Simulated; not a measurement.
# LaSe: what the fields show

Input file:

```
crystal:
  lattice:
    - [0.0, 3.03, 3.03]
    - [3.03, 0.0, 3.03]
    - [3.03, 3.03, 0.0]
  atoms:
    - { symbol: La, position: [0.0, 0.0, 0.0] }
    - { symbol: Se, position: [0.5, 0.5, 0.5] }
hamiltonian:
  xc: pbe
  pseudopotentials: { kind: paw }
kpoints:
  mp_grid: { grid: [8, 8, 8] }
scf:
  occupations: { method: gaussian, width: 0.026 }
output:
  forces: true
  stress: true
  eigenvalues: true
  write_density: true
  write_potential: true
  elf: true
  volumetric_format: npy
```

Command:

```sh
dft run input.yaml --threads 2 --pin off --max-ram 5632MiB --backend cpu --events-out ev --progress --plain --runs-dir out
```

Below, planes, directions and counts refer to the conventional cell (a = 6.06 Å, b = 6.06 Å, c = 6.06 Å, α = 90.00°, β = 90.00°, γ = 90.00°).

Space group Fm-3m.

These are results of an electronic-structure code, Kohn-Sham DFT of a periodic cell, PBE, built-in PAW, not measurements.

Core electrons are frozen (PAW), and the valence fields are smoothed inside the atomic spheres.

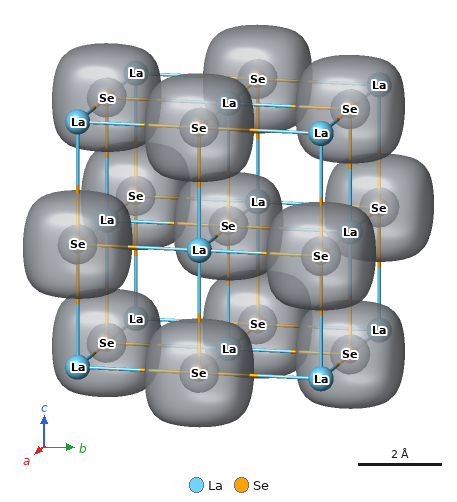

Figure 1. Isosurface of the ELF at 0.55 (grey), seen slightly off an axis. Core shells and regions of very low density are left out. Sticks mark near contacts.

### Identify the bonds, lone pairs and shells in this picture.

The ELF exceeds this value in four regions wrapped around Se (the valence shell of each), counted in one cell of 8 atoms. Any copies at cell faces, edges or corners count once. Profiles from the grid: La–Se (3.03 Å): the ELF is about 0.20 at the midpoint: no shared electron pair shows on this line.

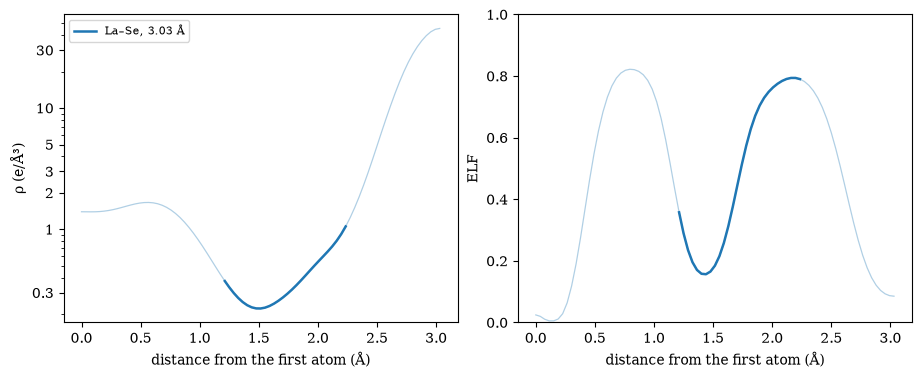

Figure 2. Valence charge density (pseudo) and electron localisation function along straight lines between neighbouring atoms. Thin, pale parts lie inside the atomic spheres.

### What can be read from the curves?

La–Se (3.03 Å): ρ is about 0.22 e/Å³ halfway; the ELF is about 0.20 at the midpoint: no shared electron pair shows on this line.

### Does the calculation give a band gap?

It has no gap at the Fermi level at this level of theory.

Time and hardware: the PBE single point behind this (2 atoms in its input) needed 0.96 s of wall time on 2 threads of Intel Xeon Platinum 8488C (Sapphire Rapids), with a peak memory of 0.42 GiB. The host was shared with other jobs. The program was a development build.
